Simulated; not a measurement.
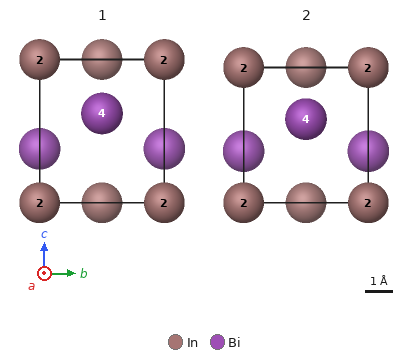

Two geometries of solid InBi (set up in P4/nmm), drawn at one scale. One is the start of a relaxation, the other its converged end. A spheres-only model of the cell of the calculation, seen along the a axis.

Theory: DFT PBE, scalar-relativistic, plane waves, PAW. Set-up: plane-wave cutoff 420 eV; k-point mesh 10 × 10 × 10; occupations gaussian; smearing width 0.1 eV; no spin polarisation; cell relaxed at fixed a, b, gamma; force threshold 0.008 eV/Å; at most 40 steps.

Question: Which geometry has the lower energy?

Answer: Structure 1 is the relaxed one. Case: biaxial strain in the a-b plane of -4.5 %; c and atoms relaxed. The largest moves relative to the cell, 0.027 Å, are those of Bi atoms. In stays in place. Cell: a = b unchanged at 4.756 Å, c 5.156 → 5.461 Å (+5.9 %). Volume +5.9 %. Near-neighbour distances that change, for instance: Bi–In 3.086 → 3.144 Å. Among the angles between lasting bonds that change: Bi–In–Bi 100.8° → 98.3°, In–Bi–In 100.8° → 98.3°. The space group stays P4/nmm (No. 129). The energy falls by 53.5 meV per cell of the calculation in 4 accepted moves (5 points after the start). Largest force component: 0.2 eV/Å at the start, 0.00034 eV/Å at the end. Pressure: 3.85 GPa at the start and 1.17 GPa at the end. At 1 point the geometry stayed and the basis and grid were re-selected for the new cell (energy shift of 1.3 meV per cell of the calculation at most each time).

Cost: the PBE cell relaxation behind this (4 atoms in its input) needed 3.6 min of wall time on one thread of AMD EPYC 7R43 (Zen 3), with a peak memory of 0.74 GiB. Command: `dft run input.yaml --threads 1 --pin off --max-ram 2560MiB --backend cpu --events-out ev --progress --plain --runs-dir out`. The host was shared with other jobs. The program was a development build.
